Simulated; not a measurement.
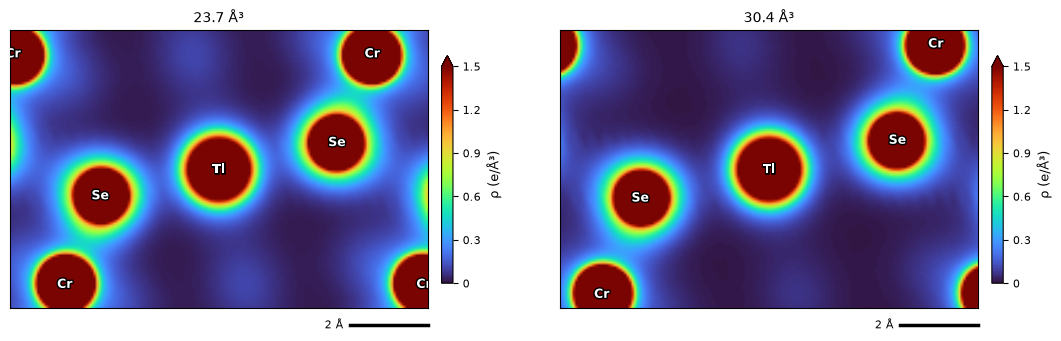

TlCrSe2. The valence charge density (pseudo) of cells scaled evenly to different volumes (given per atom above each panel), on the (101̄) plane of each (indices in the axes of the cell below), at one length scale and on one colour scale.

A structure from a database of computed crystals, not necessarily the ambient phase; computed without spin polarisation.

Computed with DFT PBEsol, scalar-relativistic, plane waves, PAW.

The largest cell:

```
CELL_PARAMETERS angstrom
3.79252 0.00000 0.00000
-1.89626 1.09481 9.74658
1.89626 -3.28442 0.00000
ATOMIC_POSITIONS crystal
Cr 0.00000 0.00000 0.00000
Tl 0.50000 0.50000 0.50000
Se 0.38463 0.15390 0.38463
Se 0.61537 0.84610 0.61537
```

| volume (Å³/atom) | Cr–Se contact in the plane (Å) | ρ at its midpoint (e/Å³) | pressure (GPa) | 
| --- | --- | --- | --- |
| 23.66 | 2.443 | 0.483 | −3.2 | 
| 28.29 | 2.593 | ? | ? | 
| 30.35 | 2.654 | 0.349 | −11.2 | 

Estimate the missing row, and compare with the calculation.

Answer. Over the known rows ln ρ falls by 1.54 per Å of Cr–Se distance (the line through the two), which gives 0.383 e/Å³ at 2.593 Å; the calculation gives 0.383 e/Å³. For the pressure, a straight line in volume between the neighbouring rows gives −8.7 GPa; the calculation gives −10.0, lower because pressure rises ever faster on compression.

Cost: 3 timed runs behind this (PBEsol single point; inputs of 4 atoms) took 36 to 52 s of wall time each, on one thread of Arm Neoverse V2. Launch command: `dft run input.yaml --threads 1 --pin off --max-ram 2560MiB --backend cpu --events-out ev --progress --plain --runs-dir out`. The hosts were shared with other jobs. The program was a development build.
